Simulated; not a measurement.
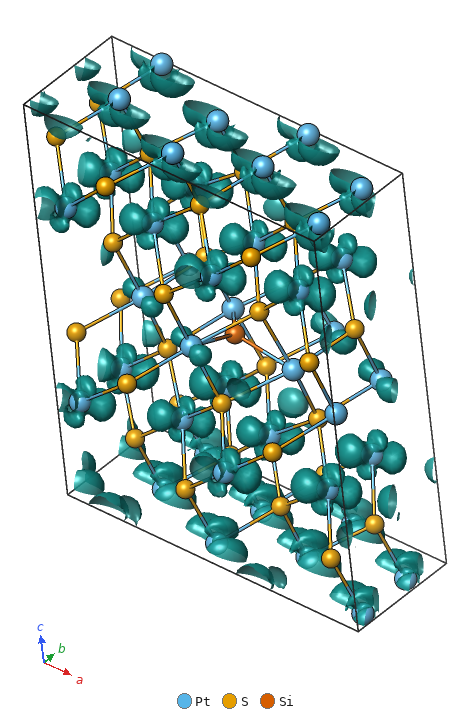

Figure. Interstitial Si in PtS (64-site supercell, relaxed). Density of the Kohn–Sham states between −0.62 and −0.49 eV from the Fermi level (set midway between the highest filled and lowest empty level), scaled to one electron: teal surface at 0.005 1/Å³, in the supercell (defect at the centre) seen slightly off an axis.

Host space group P4_2/mmc; k mesh 1×1×1 (Γ alone, too coarse to place levels well against the band edges), Gaussian smearing of 0.05 eV; spin-polarised. The Si atom has relaxed 0.9 Å away from where it was put; distances are from its end position. The host cell comes from a database of computed structures, not from a measurement. The defect started at one place with small seeded moments; other sites and spin states weren't tried.

Theory: DFT PBE, scalar-relativistic, plane waves, PAW.

In a PAW calculation such maps are meaningful between the atoms, not at the nuclei.

Is this a localised defect state, and where does it sit?

Answer. The summed density of these states is spread over much of the cell: under 10 % lies on the seven atoms within 2.6 Å of the site, out of 65. Shares are sums over atomic cells sized by the Bader volumes. Projected on a minimal set of atomic orbitals, a measure other than the cells, its character is Pt 5d (70 %), Pt 6s (15 %) and S 3p (15 %). The window holds 4 spin-orbitals, filled. The perfect supercell's gap on this k mesh is 0.5 eV (semilocal functionals narrow gaps, and a coarse mesh can miss the band edges).

Run times: 4 timed runs behind this (inputs of 64 to 65 atoms) took 7 s to 2.3 min of wall time each, on 8 threads of Intel Xeon Platinum 8488C (Sapphire Rapids). Launch command: `dft run input.yaml --threads 8 --pin off --max-ram 16384MiB --backend cpu --events-out ev --progress --plain --runs-dir out`. The machines were shared with other jobs. The program was a development build.
